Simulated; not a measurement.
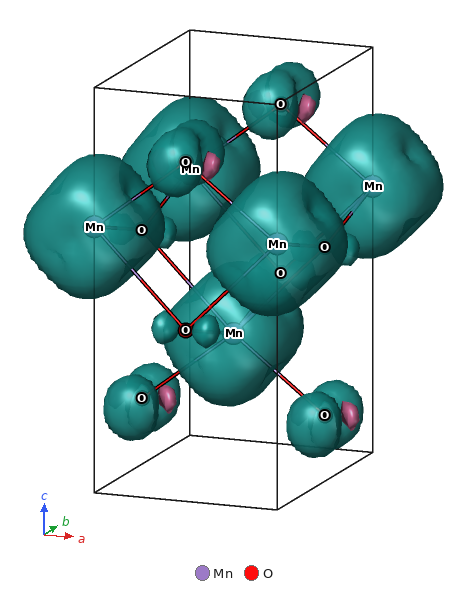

MnO2. Isosurfaces of the magnetisation density (up minus down) at +0.08 (teal) and −0.08 e/Å³ (pink), seen slightly off an axis. Sticks mark near contacts.

Space group Pmmn; a cell that goes back to a database of computed crystals (as listed there, or changed since), not necessarily the ambient phase; the program warned that no starting moments were given; spin-polarised.

Computed with Kohn-Sham DFT of a periodic cell, BLYP, built-in PAW.

Core electrons are frozen (PAW), and the valence fields are smoothed inside the atomic spheres.

```
Mn O
1.0
     2.90416    0.00000    0.00000
     0.00000    3.84481    0.00000
     0.00000    0.00000    6.16426
Mn O
2 4
Direct
  0.50000 0.50000 0.34330
  0.00000 0.00000 0.65670
  0.50000 0.00000 0.83757
  0.00000 0.50000 0.16243
  0.50000 0.00000 0.42180
  0.00000 0.50000 0.57820
```

Describe the spin distribution.

Answer. The largest spin moments sit on Mn: +2.4 μB (×2) in one cell of 6 atoms, with smaller moments on other sites: O (up to +0.16 μB): parallel main moments (a ferromagnetic arrangement) in this solution. The cell of the calculation (6 atoms) carries 6.0 μB of net spin moment.

A run of the calculation behind this (6 atoms in its input) took 10 min (wall time) on one thread of Intel Xeon at 2.3 GHz, with a peak memory of 2.3 GiB. Launch command: `dft run input.yaml --threads 1 --pin off --max-ram 3584MiB --backend cpu --events-out ev --progress --plain --runs-dir out`. The host was shared with other jobs. The program was a development build.
